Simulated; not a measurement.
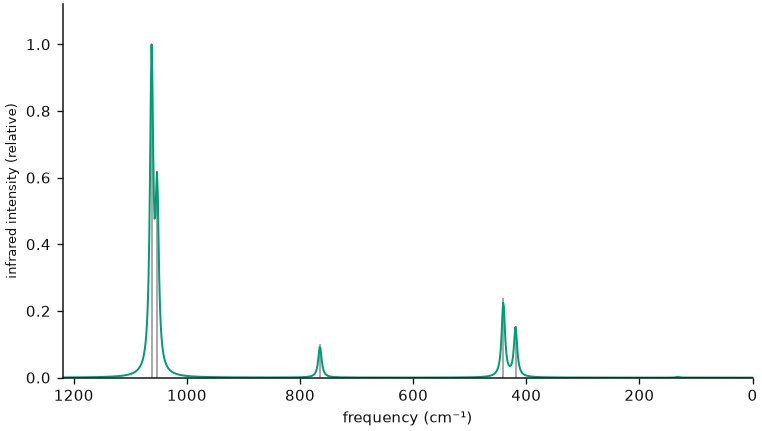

Infrared spectrum of the zone-centre phonons for SiO₂, space group I-42d (No. 122). Lines are broadened by Lorentzians of 7 cm⁻¹ full width; the spectrum is scaled to its strongest line. These are zero-field (TO) frequencies; inactive modes don't show.

The strongest infrared line is at 1062.3 cm⁻¹, followed by 1052.6 (54 % of it), 440.6 (24 % of it) and 418.9 (16 % of it).

How it was computed, with an electronic-structure code: perturbation theory at the zone centre of a relaxed insulator, optical modes (intensities summed over a level), dielectric tensors and Born charges, a negative frequency is imaginary, spin-unpolarised plane waves. Level: PBEsol.

```csv
setting,value
periodic directions,3
potentials,PAW
wave cutoff,420 eV
k mesh,6×6×6
```

The given structure:
```
Si O
1.0
    -2.49217    2.49217    3.66818
     2.49217   -2.49217    3.66818
     2.49217    2.49217   -3.66818
Si O
2 4
Direct
  0.00000 0.00000 0.00000
  0.75000 0.25000 0.50000
  0.37500 0.22103 0.34603
  0.97103 0.62500 0.84603
  0.77897 0.12500 0.15397
  0.87500 0.02897 0.65397
```

The PBEsol phonon run behind this needed 58 s on 4 threads of Arm Neoverse V1, with a peak memory of 1.1 GiB. Launch command: `dft run input.yaml --threads 4 --pin off --max-ram 6451MiB --backend cpu --events-out ev --progress --plain --runs-dir out`. The host was shared with other jobs. The program was a development build.
